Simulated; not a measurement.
CaF2

```xyz
6
Lattice="3.3910 0.0000 0.0000 0.0000 4.0454 0.0000 0.0000 0.0000 5.7751" Properties=species:S:1:pos:R:3 pbc="T T T"
Ca    3.3463    0.6772    3.9862
Ca    0.0090    3.4434    1.1816
F     1.7044    0.3509    5.6722
F     0.0090    2.5419    4.9285
F     0.0090    1.4659    2.0409
F     1.7044    3.6568    2.7847
```

Space group P1; a structure from a database of computed crystals, not necessarily the ambient phase; changed on purpose from its base cell (atom 1 moved 0.15 A); not relaxed (largest force 1.5 eV/Å).

Level of theory: DFT LDA, scalar-relativistic, plane waves, PAW.

Core electrons are frozen (PAW), and the valence fields are smoothed inside the atomic spheres.

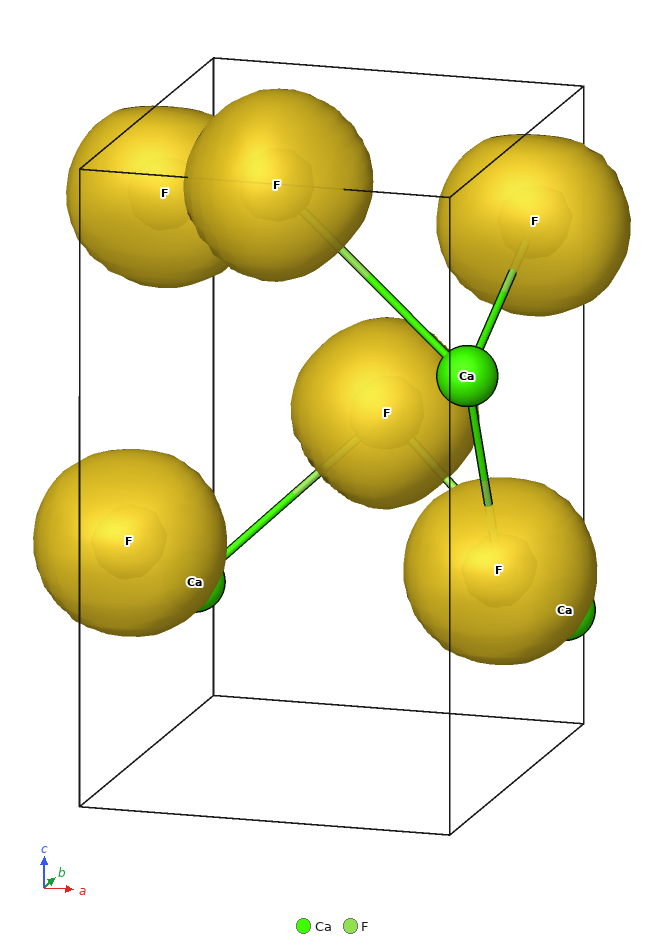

Figure 1. Isosurface of the ELF at 0.7 (yellow), seen slightly off an axis. Only the valence region is drawn (cores and ρ < 0.01 e/Å³ removed). Sticks mark near contacts.

Identify the bonds, lone pairs and shells in this picture.

The surface consists of four regions wrapped around F (the valence shell of each), counted in one cell of 6 atoms. Regions shared between cells count once. Profiles from the grid: Ca–F (2.09 Å): the ELF peaks at about 0.80 in the valence shell of F, 0.6 Å from its nucleus, and drops to about 0.10 between the two atoms; a closed-shell, largely ionic contact. Ca–F (2.16 Å): the ELF peaks at about 0.80 in the valence shell of F, 0.6 Å from its nucleus, and drops to about 0.10 between the two atoms; an ionic contact with no shared pair.

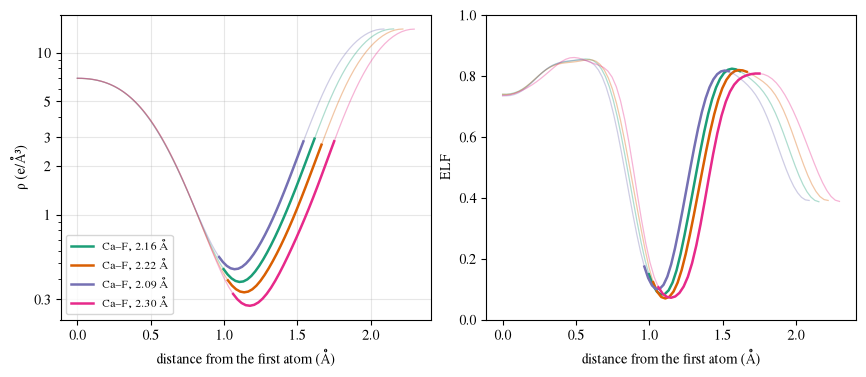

Figure 2. Valence pseudo-density and ELF along straight lines between neighbouring atoms. Thin, pale parts lie inside the atomic spheres.

What kind of bonding do the profiles show?

Ca–F (2.16 Å): the density is about 0.39 e/Å³ at the midpoint; the ELF peaks at about 0.80 in the valence shell of F, 0.6 Å from its nucleus, and drops to about 0.10 between the two atoms; an ionic contact with no shared pair.
Ca–F (2.22 Å): the density is about 0.34 e/Å³ at the midpoint; the ELF peaks at about 0.80 in the valence shell of F, 0.6 Å from its nucleus, and drops to about 0.05 between the two atoms (an ionic contact with no shared pair).
Ca–F (2.09 Å): ρ is about 0.47 e/Å³ halfway; the ELF peaks at about 0.80 in the valence shell of F, 0.6 Å from its nucleus, and drops to about 0.10 between the two atoms: a largely ionic contact.
Ca–F (2.30 Å): ρ is about 0.28 e/Å³ halfway; the ELF is about 0.05 at the midpoint: a largely ionic contact.

Does the calculation make it a metal, or give it a gap?

It is gapped, with a Kohn–Sham gap of 6.1 eV at the computed k-points, an upper bound to the gap of this method.

Cost: the LDA single point behind this (6 atoms in its input) took 9.6 s (wall time) on 2 threads of Intel Xeon Platinum 8175M (Skylake/Cascade Lake), with a peak memory of 0.45 GiB. Command: `dft run input.yaml --threads 2 --pin off --max-ram 5120MiB --backend cpu --events-out ev --progress --plain --runs-dir out`. The host was shared with other jobs. The program was a development build.
